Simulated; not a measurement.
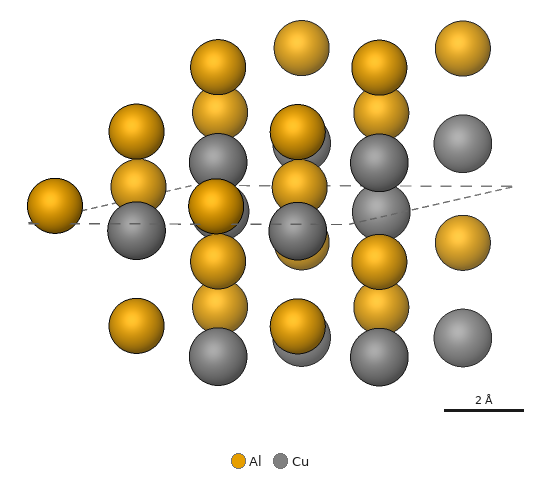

A scan of solid Al3Cu2 (P-3m1): the crystal is pulled apart rigidly along the normal of the (0 0 1) plane of the conventional cell, at a cut between a plane of Cu below and one of Al above, 0.80 Å apart. One cut stands in each cell, which starts 10.0 Å high; nothing is relaxed, and the dashed outline marks the cut. The picture shows the perfect crystal around the cut (dashed). A spheres-only model of the layers on both sides of the cut, seen from the side, nearly along the cut plane.

Computed with DFT r2SCAN, scalar-relativistic, plane waves, PAW. (plane-wave cutoff 500 eV; k-point mesh 13 × 13 × 5; occupations gaussian; smearing width 0.15 eV; no spin polarisation). Energies (free energies at the smearing named) are counted from the relaxed crystal.

```
CELL_PARAMETERS angstrom
-4.10181 0.00000 0.00000
-2.05091 -3.55227 0.00000
0.00000 0.00000 9.97972
ATOMIC_POSITIONS crystal
Al 0.00000 0.00000 0.00000
Al 0.00000 0.00000 0.50000
Al 0.33333 0.33333 0.17509
Al 0.33333 0.33333 0.67509
Al 0.66667 0.66667 0.32491
Al 0.66667 0.66667 0.82491
Cu 0.33333 0.33333 0.42008
Cu 0.33333 0.33333 0.92008
Cu 0.66667 0.66667 0.07992
Cu 0.66667 0.66667 0.57992
```

What energies does the calculation give (the opening: 0.00, 0.50, 1.00, 2.00, 3.00 Å)?

Answer.
```tsv
opening (Å)	ΔE per area (J/m²)
0.00	0.000
0.50	0.703
1.00	1.734
2.00	2.843
3.00	3.184
```

At the widest opening, 3.00 Å, the energy has risen by 3.184 J/m², and it is still rising, so the work of separation is somewhat larger. The steepest rise lies between 0.50 Å and 1.00 Å, with a mean traction of about 21 GPa.

As a plot:

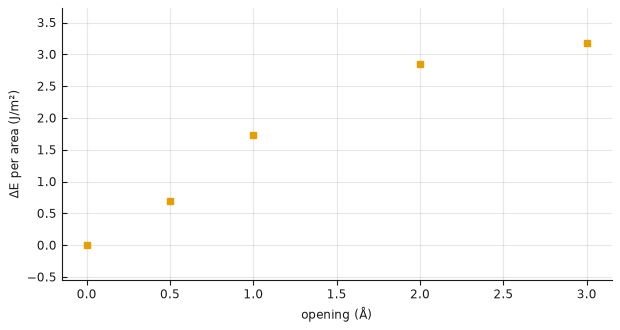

Run times: 5 of the runs behind this (r2SCAN single point; inputs of 10 atoms) took 2.9 to 4.4 min of wall time each (median 3.1 min), on 2 threads of Intel Xeon at 2.5 GHz (Skylake/Cascade Lake). Launch command: `dft run input.yaml --threads 2 --pin off --max-ram 5120MiB --backend cpu --events-out ev --progress --plain --runs-dir out`. The hosts were shared, and the program was a development build.
